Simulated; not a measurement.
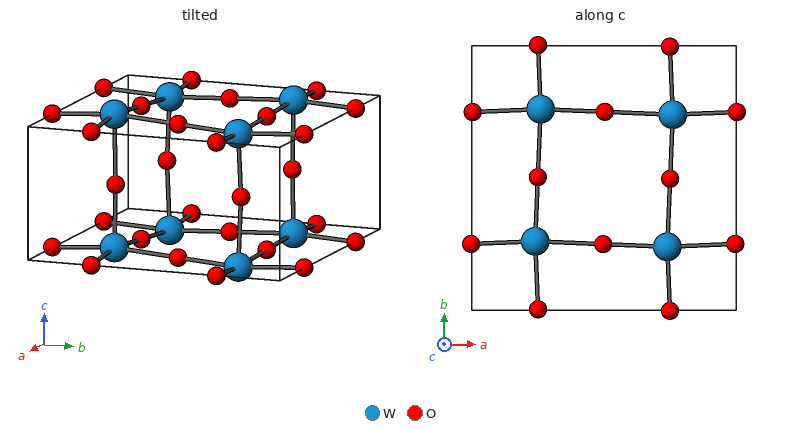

A ball-and-stick rendering, viewed slightly off an axis and along the c axis. The frame is the conventional unit cell; atoms at its boundary are shown with their periodic copies.

Cell constants: a = 7.72 Å, b = 7.72 Å, c = 3.88 Å, α = 90.00°, β = 90.00°, γ = 90.00°.

The bonds drawn are O–W up to 2.37 Å (cut-off distances).

Question: Work out the formula from the picture.

Answer: WO$_{3}$. The cell holds 4 W, 12 O, counting shared atoms by their share.

Question: Space group?

Answer: P-42_1m (No. 113), with W on 4e, O on 4e and O on 8f.

Question: How is O coordinated?

Answer: Each O has two W in a nearly linear arrangement at about 1.9 to 2.0 Å.

It goes back to a structure listed in the Materials Project. Earlier steps of the study may have refined or changed the cell and positions. It was run through an electronic-structure code as a DFT input.

At this level of theory the cell isn't at rest (stretched, at -6 GPa and force components up to 0.8 eV/Å), so its distances can differ from those at equilibrium, the more so the softer the solid.

The run behind this (16 atoms in its input) took 36 s of wall time on one thread of Arm Neoverse V1. The command was `dft run input.yaml --threads 1 --pin off --max-ram 2560MiB --backend cpu --events-out ev --progress --plain --runs-dir out`. The host was shared, and the program was a development build.
